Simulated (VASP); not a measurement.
## Run report: TaSi₂, optical-spectrum calculation (part 3 of 4)

TaSi₂ (P6₂22, 9 atoms in the cell); Kohn-Sham DFT of a periodic cell, PBE, VASP PAW PBE potentials, recommended, no spin polarisation (VASP 6.6.1); cutoff 520 eV, 5×5×3 k-mesh, Gaussian smearing of 0.02 eV. The structure derives from an entry of the Crystallography Open Database.

Geometry of the input (Å; fractional positions):
```
4.7800  0.0000  0.0000
-2.3900  4.1396  0.0000
0.0000  0.0000  6.5640
Ta 0.0000  0.5000  0.1667
Ta 0.5000  0.5000  0.8333
Ta 0.5000  0.0000  0.5000
Si 0.3333  0.1666  0.1667
Si 0.1667  0.8334  0.8333
Si 0.8334  0.6667  0.5000
Si 0.6667  0.8334  0.1667
Si 0.8334  0.1666  0.8333
Si 0.1667  0.3333  0.5000
```

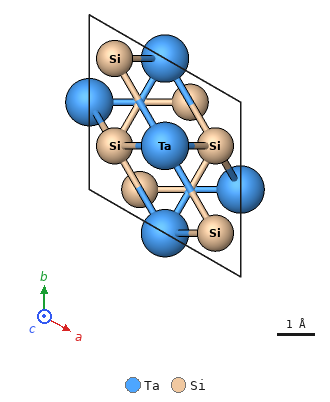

**Figure 1.** The structure (ball-and-stick view of the cell of the calculation, along the c axis).

### Parts of OUTCAR, continued
```
    38.16002     0.74278     0.74278     0.81586    -0.00000     0.00000     0.00000
    38.69002     1.00756     1.00756     0.70362    -0.00000    -0.00000     0.00000
    39.22002     0.66302     0.66302     0.51747    -0.00000     0.00000     0.00000
    39.75002     0.64215     0.64215     0.37533    -0.00000     0.00000     0.00000
    40.28002     0.38107     0.38107     0.34174    -0.00000     0.00000     0.00000
    40.81002     0.44516     0.44516     0.42446    -0.00000     0.00000     0.00000
    41.34002     0.37825     0.37825     0.37967    -0.00000     0.00000     0.00000
    41.87002     0.23632     0.23632     0.25796    -0.00000    -0.00000     0.00000
    42.40002     0.22312     0.22312     0.27382    -0.00000     0.00000     0.00000
    42.93002     0.19693     0.19693     0.14766    -0.00000    -0.00000     0.00000
    43.46002     0.18313     0.18313     0.10020    -0.00000    -0.00000     0.00000
    43.99002     0.02433     0.02433     0.02248    -0.00000    -0.00000     0.00000
    44.52002     0.01057     0.01057     0.00929    -0.00000    -0.00000     0.00000
    45.05002     0.00720     0.00720     0.00645    -0.00000    -0.00000     0.00000
    45.58002     0.00556     0.00556     0.00504    -0.00000    -0.00000     0.00000
    46.11002     0.00455     0.00455     0.00415    -0.00000    -0.00000     0.00000
    46.64002     0.00385     0.00385     0.00354    -0.00000    -0.00000     0.00000
    47.17002     0.00334     0.00334     0.00309    -0.00000    -0.00000     0.00000
    47.70002     0.00295     0.00295     0.00274    -0.00000    -0.00000     0.00000
    48.23002     0.00264     0.00264     0.00246    -0.00000    -0.00000     0.00000
    48.76002     0.00239     0.00239     0.00222    -0.00000    -0.00000     0.00000
    49.29002     0.00218     0.00218     0.00203    -0.00000    -0.00000     0.00000
    49.82002     0.00200     0.00200     0.00187    -0.00000    -0.00000     0.00000
    50.35002     0.00184     0.00184     0.00173    -0.00000    -0.00000     0.00000
    50.88002     0.00171     0.00171     0.00161    -0.00000    -0.00000     0.00000
    51.41002     0.00159     0.00159     0.00150    -0.00000    -0.00000     0.00000
    51.94002     0.00149     0.00149     0.00140    -0.00000    -0.00000     0.00000
    52.47002     0.00140     0.00140     0.00132    -0.00000    -0.00000     0.00000

  frequency dependent      REAL DIELECTRIC FUNCTION (independent particle, no local field effects) density-density
     E(ev)        X           Y           Z          XY          YZ          ZX
  --------------------------------------------------------------------------------------------------------------
     0.00000   413.27988   413.27988    41.70029    -0.00000     0.00000    -0.00000
     0.53000    -0.23391    -0.23391    39.94187     0.00000    -0.00000     0.00000
     1.06000    13.88009    13.88009    20.08058    -0.00000    -0.00000     0.00000
     1.59000    11.60868    11.60868    10.89899     0.00000     0.00000    -0.00000
     2.12000    24.24093    24.24093    18.82215    -0.00000    -0.00000     0.00000
     2.65000     9.42246     9.42246    17.60597    -0.00000    -0.00000    -0.00000
     3.18000     7.73912     7.73912    15.00845    -0.00000     0.00000    -0.00000
     3.71000     0.61660     0.61660     7.61484    -0.00000     0.00000     0.00000
     4.24000     0.13399     0.13399    -3.53980    -0.00000    -0.00000     0.00000
     4.77000     4.29301     4.29301     7.55721     0.00000    -0.00000    -0.00000
     5.30000    -2.80906    -2.80906    -5.99830    -0.00000     0.00000    -0.00000
     5.83000    -6.70814    -6.70814    -8.62246    -0.00000    -0.00000     0.00000
     6.36000    -8.40346    -8.40346    -9.21575     0.00000    -0.00000     0.00000
     6.89000    -7.05108    -7.05108    -9.68118     0.00000    -0.00000     0.00000
     7.42000    -8.67969    -8.67969    -7.99988     0.00000     0.00000     0.00000
     7.95000    -7.67225    -7.67225    -7.87785    -0.00000    -0.00000     0.00000
     8.48000    -7.29446    -7.29446    -6.50420    -0.00000     0.00000    -0.00000
     9.01000    -6.03338    -6.03338    -5.22792    -0.00000    -0.00000     0.00000
     9.54000    -5.08148    -5.08148    -4.75324    -0.00000     0.00000     0.00000
    10.07000    -4.91782    -4.91782    -4.41446     0.00000    -0.00000    -0.00000
    10.60000    -4.37364    -4.37364    -4.03898    -0.00000     0.00000     0.00000
    11.13000    -3.53336    -3.53336    -3.38538     0.00000     0.00000     0.00000
    11.66000    -3.16843    -3.16843    -3.04318    -0.00000     0.00000     0.00000
    12.19001    -2.58683    -2.58683    -2.46050    -0.00000     0.00000     0.00000
    12.72001    -2.35146    -2.35146    -2.24978    -0.00000     0.00000     0.00000
    13.25001    -1.93002    -1.93002    -1.83003    -0.00000    -0.00000     0.00000
    13.78001    -1.71012    -1.71012    -1.49459    -0.00000    -0.00000     0.00000
    14.31001    -1.40631    -1.40631    -1.37370    -0.00000    -0.00000     0.00000
    14.84001    -1.20466    -1.20466    -1.11554    -0.00000    -0.00000     0.00000
    15.37001    -1.03147    -1.03147    -0.96118    -0.00000     0.00000     0.00000
    15.90001    -0.85766    -0.85766    -0.81714    -0.00000    -0.00000     0.00000
    16.43001    -0.70096    -0.70096    -0.66369    -0.00000    -0.00000     0.00000
    16.96001    -0.58810    -0.58810    -0.53670    -0.00000    -0.00000     0.00000
    17.49001    -0.46084    -0.46084    -0.42662    -0.00000    -0.00000     0.00000
    18.02001    -0.34825    -0.34825    -0.31216    -0.00000    -0.00000     0.00000
    18.55001    -0.26200    -0.26200    -0.21920    -0.00000    -0.00000     0.00000
    19.08001    -0.17432    -0.17432    -0.13315    -0.00000    -0.00000     0.00000
    19.61001    -0.08967    -0.08967    -0.05234    -0.00000    -0.00000     0.00000
    20.14001    -0.01614    -0.01614     0.01541    -0.00000    -0.00000     0.00000
    20.67001     0.05238     0.05238     0.08608    -0.00000    -0.00000     0.00000
    21.20001     0.11278     0.11278     0.14199    -0.00000    -0.00000     0.00000
    21.73001     0.17026     0.17026     0.19820    -0.00000    -0.00000     0.00000
    22.26001     0.22288     0.22288     0.24939    -0.00000    -0.00000     0.00000
    22.79001     0.27164     0.27164     0.29673    -0.00000    -0.00000     0.00000
    23.32001     0.31711     0.31711     0.34081    -0.00000    -0.00000     0.00000
    23.85001     0.35969     0.35969     0.38208    -0.00000    -0.00000     0.00000
    24.38001     0.39976     0.39976     0.42092    -0.00000    -0.00000     0.00000
    24.91001     0.43765     0.43765     0.45766    -0.00000    -0.00000     0.00000
    25.44001     0.47367     0.47367     0.49259    -0.00000    -0.00000     0.00000
    25.97001     0.50809     0.50809     0.52599    -0.00000    -0.00000     0.00000
    26.50001     0.54118     0.54118     0.55812    -0.00000    -0.00000     0.00000
    27.03001     0.57320     0.57320     0.58922    -0.00000    -0.00000     0.00000
    27.56001     0.60440     0.60440     0.61957    -0.00000    -0.00000     0.00000
    28.09001     0.63507     0.63507     0.64944    -0.00000    -0.00000     0.00000
    28.62001     0.66550     0.66550     0.67913    -0.00000    -0.00000     0.00000
    29.15001     0.69605     0.69605     0.70899    -0.00000    -0.00000     0.00000
    29.68001     0.72711     0.72711     0.73945    -0.00000    -0.00000     0.00000
    30.21001     0.75923     0.75923     0.77104    -0.00000    -0.00000     0.00000
    30.74001     0.79313     0.79313     0.80451    -0.00000    -0.00000     0.00000
    31.27001     0.82982     0.82982     0.84092    -0.00000    -0.00000     0.00000
    31.80001     0.87092     0.87092     0.88194    -0.00000    -0.00000     0.00000
    32.33001     0.91924     0.91924     0.93045    -0.00000    -0.00000     0.00000
    32.86001     0.98050     0.98050     0.99227    -0.00000    -0.00000     0.00000
    33.39001     1.07012     1.07012     1.08252    -0.00000    -0.00000     0.00000
    33.92001     1.26428     1.26428     1.27003    -0.00000    -0.00000     0.00000
    34.45001     0.98780     0.98780     1.12128     0.00000     0.00000    -0.00000
    34.98001     1.16910     1.16910     1.26278     0.00000    -0.00000    -0.00000
    35.51001     1.19579     1.19579     1.01818    -0.00000     0.00000     0.00000
    36.04002     1.25422     1.25422     1.20409     0.00000    -0.00000     0.00000
    36.57002     1.05308     1.05308     1.19330     0.00000     0.00000    -0.00000
    37.10002     0.87620     0.87620     0.77445    -0.00000    -0.00000    -0.00000
    37.63002     0.97227     0.97227     0.87283     0.00000     0.00000     0.00000
    38.16002     0.70330     0.70330     0.61758    -0.00000     0.00000     0.00000
    38.69002     0.51641     0.51641     0.32414     0.00000     0.00000     0.00000
    39.22002     0.39516     0.39516     0.39519     0.00000     0.00000    -0.00000
    39.75002     0.35092     0.35092     0.45246    -0.00000     0.00000     0.00000
    40.28002     0.40498     0.40498     0.49938     0.00000     0.00000     0.00000
    40.81002     0.42870     0.42870     0.55453     0.00000     0.00000    -0.00000
    41.34002     0.30337     0.30337     0.40318    -0.00000     0.00000     0.00000
    41.87002     0.36282     0.36282     0.41344    -0.00000     0.00000     0.00000
    42.40002     0.38724     0.38724     0.46873     0.00000     0.00000     0.00000
    42.93002     0.34643     0.34643     0.33765     0.00000     0.00000     0.00000
    43.46002     0.38214     0.38214     0.43446    -0.00000     0.00000    -0.00000
    43.99002     0.41804     0.41804     0.46306    -0.00000     0.00000    -0.00000
    44.52002     0.49632     0.49632     0.52936    -0.00000     0.00000     0.00000
    45.05002     0.54192     0.54192     0.56982    -0.00000     0.00000     0.00000
    45.58002     0.57526     0.57526     0.59986    -0.00000     0.00000     0.00000
    46.11002     0.60182     0.60182     0.62403    -0.00000     0.00000     0.00000
    46.64002     0.62397     0.62397     0.64433    -0.00000     0.00000     0.00000
    47.17002     0.64297     0.64297     0.66184    -0.00000     0.00000     0.00000
    47.70002     0.65961     0.65961     0.67723    -0.00000     0.00000     0.00000
    48.23002     0.67440     0.67440     0.69096    -0.00000     0.00000     0.00000
    48.76002     0.68770     0.68770     0.70334    -0.00000     0.00000     0.00000
    49.29002     0.69977     0.69977     0.71460    -0.00000     0.00000     0.00000
    49.82002     0.71081     0.71081     0.72492    -0.00000     0.00000     0.00000
    50.35002     0.72097     0.72097     0.73444    -0.00000     0.00000     0.00000
    50.88002     0.73038     0.73038     0.74327    -0.00000     0.00000     0.00000
    51.41002     0.73913     0.73913     0.75149    -0.00000     0.00000     0.00000
    51.94002     0.74730     0.74730     0.75917    -0.00000     0.00000     0.00000
    52.47002     0.75495     0.75495     0.76638    -0.00000     0.00000     0.00000

  frequency dependent IMAGINARY DIELECTRIC FUNCTION (independent particle, no local field effects) current-current
     E(ev)      X         Y         Z        XY        YZ        ZX
  --------------------------------------------------------------------------------------------------------------
     0.00000  1171.86017  1171.86017   152.73912    -0.00000    -0.00000    -0.00000
     0.53000    27.32832    27.32832    32.30778    -0.00000    -0.00000    -0.00000
     1.06000    26.13916    26.13916    13.70273    -0.00000     0.00000    -0.00000
     1.59000    15.43881    15.43881    30.87499     0.00000     0.00000     0.00000
     2.12000    28.62399    28.62399    24.87811    -0.00000     0.00000     0.00000
     2.65000    24.30577    24.30577    23.14924     0.00000    -0.00000    -0.00000
     3.18000    21.40356    21.40356    21.13645    -0.00000     0.00000    -0.00000
     3.71000    27.34009    27.34009    25.94649     0.00000     0.00000    -0.00000
     4.24000    17.38122    17.38122    25.16707    -0.00000     0.00000    -0.00000
     4.77000    20.72948    20.72948    22.65706     0.00000     0.00000     0.00000
     5.30000    23.03735    23.03735    22.95197    -0.00000    -0.00000    -0.00000
     5.83000    16.48012    16.48012    17.88675    -0.00000    -0.00000    -0.00000
     6.36000    11.35307    11.35307    11.97651     0.00000     0.00000     0.00000
     6.89000     9.76392     9.76392    10.31169    -0.00000     0.00000    -0.00000
     7.42000     8.45961     8.45961     7.10964    -0.00000     0.00000     0.00000
     7.95000     6.02590     6.02590     5.19851    -0.00000     0.00000     0.00000
     8.48000     4.70166     4.70166     3.42503    -0.00000     0.00000     0.00000
     9.01000     3.17573     3.17573     2.72644    -0.00000    -0.00000     0.00000
     9.54000     2.45780     2.45780     2.31121    -0.00000    -0.00000     0.00000
    10.07000     2.05099     2.05099     1.97548    -0.00000    -0.00000     0.00000
    10.60000     1.26445     1.26445     1.33765     0.00000    -0.00000     0.00000
    11.13000     0.90746     0.90746     0.91349    -0.00000    -0.00000    -0.00000
    11.66000     0.61776     0.61776     0.74409     0.00000     0.00000    -0.00000
    12.19001     0.64473     0.64473     0.55677    -0.00000     0.00000     0.00000
    12.72001     0.36223     0.36223     0.38097     0.00000    -0.00000     0.00000
    13.25001     0.22913     0.22913     0.23185     0.00000    -0.00000     0.00000
    13.78001     0.23044     0.23044     0.33503     0.00000     0.00000     0.00000
    14.31001     0.16603     0.16603     0.18138    -0.00000     0.00000     0.00000
    14.84001     0.13728     0.13728     0.11648     0.00000     0.00000     0.00000
    15.37001     0.11357     0.11357     0.19719     0.00000     0.00000     0.00000
    15.90001     0.07779     0.07779     0.09433    -0.00000     0.00000     0.00000
    16.43001     0.05961     0.05961     0.07147    -0.00000     0.00000    -0.00000
    16.96001     0.04486     0.04486     0.03566     0.00000    -0.00000     0.00000
    17.49001     0.02849     0.02849     0.03490    -0.00000    -0.00000     0.00000
    18.02001     0.03488     0.03488     0.01979    -0.00000    -0.00000     0.00000
    18.55001     0.01700     0.01700     0.01949     0.00000    -0.00000     0.00000
    19.08001     0.01581     0.01581     0.01342    -0.00000    -0.00000     0.00000
    19.61001     0.01043     0.01043     0.00740    -0.00000    -0.00000     0.00000
    20.14001     0.00633     0.00633     0.00640     0.00000    -0.00000     0.00000
    20.67001     0.00547     0.00547     0.00645     0.00000    -0.00000     0.00000
    21.20001     0.00340     0.00340     0.00354     0.00000    -0.00000     0.00000
    21.73001     0.00277     0.00277     0.00270     0.00000    -0.00000     0.00000
    22.26001     0.00262     0.00262     0.00253     0.00000    -0.00000     0.00000
    22.79001     0.00249     0.00249     0.00244     0.00000    -0.00000     0.00000
    23.32001     0.00244     0.00244     0.00239     0.00000    -0.00000     0.00000
    23.85001     0.00242     0.00242     0.00237     0.00000    -0.00000     0.00000
    24.38001     0.00242     0.00242     0.00237     0.00000    -0.00000     0.00000
    24.91001     0.00245     0.00245     0.00240     0.00000    -0.00000     0.00000
    25.44001     0.00250     0.00250     0.00245     0.00000    -0.00000     0.00000
    25.97001     0.00257     0.00257     0.00252     0.00000    -0.00000     0.00000
    26.50001     0.00267     0.00267     0.00262     0.00000    -0.00000     0.00000
    27.03001     0.00280     0.00280     0.00275     0.00000    -0.00000     0.00000
    27.56001     0.00296     0.00296     0.00291     0.00000    -0.00000     0.00000
    28.09001     0.00316     0.00316     0.00311     0.00000    -0.00000     0.00000
    28.62001     0.00340     0.00340     0.00336     0.00000    -0.00000     0.00000
    29.15001     0.00371     0.00371     0.00368     0.00000    -0.00000     0.00000
    29.68001     0.00410     0.00410     0.00408     0.00000    -0.00000     0.00000
    30.21001     0.00461     0.00461     0.00460     0.00000    -0.00000     0.00000
    30.74001     0.00528     0.00528     0.00528     0.00000    -0.00000     0.00000
    31.27001     0.00619     0.00619     0.00623     0.00000    -0.00000     0.00000
    31.80001     0.00751     0.00751     0.00759     0.00000    -0.00000     0.00000
    32.33001     0.00960     0.00960     0.00974     0.00000    -0.00000     0.00000
    32.86001     0.01338     0.01338     0.01359     0.00000    -0.00000     0.00000
    33.39001     0.02262     0.02262     0.02267     0.00000    -0.00000     0.00000
    33.92001     0.07799     0.07799     0.07043     0.00000    -0.00000     0.00000
    34.45001     0.38089     0.38089     0.37684     0.00000     0.00000    -0.00000
    34.98001     0.45641     0.45641     0.52515     0.00000     0.00000     0.00000
    35.51001     0.25900     0.25900     0.31219    -0.00000     0.00000     0.00000
    36.04002     0.49868     0.49868     0.40013     0.00000    -0.00000     0.00000
    36.57002     0.69985     0.69985     0.78091    -0.00000    -0.00000     0.00000
    37.10002     0.67667     0.67667     0.67649     0.00000    -0.00000    -0.00000
    37.63002     0.80714     0.80714     0.93366     0.00000    -0.00000     0.00000
    38.16002     0.74123     0.74123     0.81390     0.00000     0.00000    -0.00000
```

The VASP run behind this (9 atoms in its input) needed 2.4 min (wall time) on one MPI rank of AMD EPYC 7R43 (Zen 3). Launch command: `mpirun -np 1 vasp_std > vasp.out`. The host was shared, so the time is rough.
